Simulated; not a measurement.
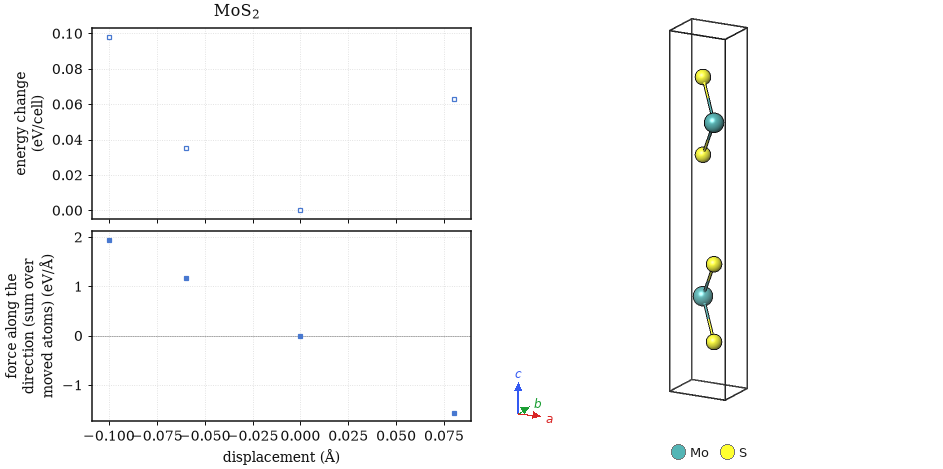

The picture above shows the energy change and force along the direction (sum over moved atoms) against displacement for MoS₂, space group P6_3/mmc (No. 194). The cell is drawn beside the plot.

Structure:
```yaml
crystal:
  lattice:
    - [3.18558, 0.00000, 0.00000]
    - [-1.59279, 2.75880, 0.00000]
    - [0.00000, 0.00000, 14.51045]
  atoms:
    - { symbol: Mo, position: [0.33333, 0.66667, 0.25000] }
    - { symbol: Mo, position: [0.66667, 0.33333, 0.75000] }
    - { symbol: S, position: [0.33333, 0.66667, 0.64232] }
    - { symbol: S, position: [0.66667, 0.33333, 0.14232] }
    - { symbol: S, position: [0.33333, 0.66667, 0.85768] }
    - { symbol: S, position: [0.66667, 0.33333, 0.35768] }
```

Method: one atom of a crystal moved along a line, all else fixed, by plane-wave density functional theory with PAW datasets, free energies less that of the undisturbed cell; scalar-relativistic. Level: PBE, no spin polarisation.

wave cutoff 420 eV; k mesh 12×12×2; occupations Gaussian; smearing width 0.05 eV; k shift (0, 0, 0) (mesh steps); start relaxed; moved atom 1; direction (−0.5, −0.866, 0) (Cartesian unit vector).

### Is the given structure stable along this path?

Yes: the energy rises on both sides of the starting structure, which is therefore a minimum along this path.

### How does the force along the direction (sum over moved atoms) vary with displacement?

It falls from 1.95 eV/Å at displacement −0.10 Å to −1.56 eV/Å at 0.08 Å, and changes sign near 0.00 Å.

Run times: 4 of the runs behind this (PBE single point; inputs of 6 atoms) took 19 s to 2 min of wall time each, on one thread of Intel Xeon at 2.5 GHz (Skylake/Cascade Lake). Launch command: `dft run input.yaml --threads 1 --pin off --max-ram 2560MiB --backend cpu --events-out ev --progress --plain --runs-dir out`. The hosts were shared, so the times are rough. The program was a development build.
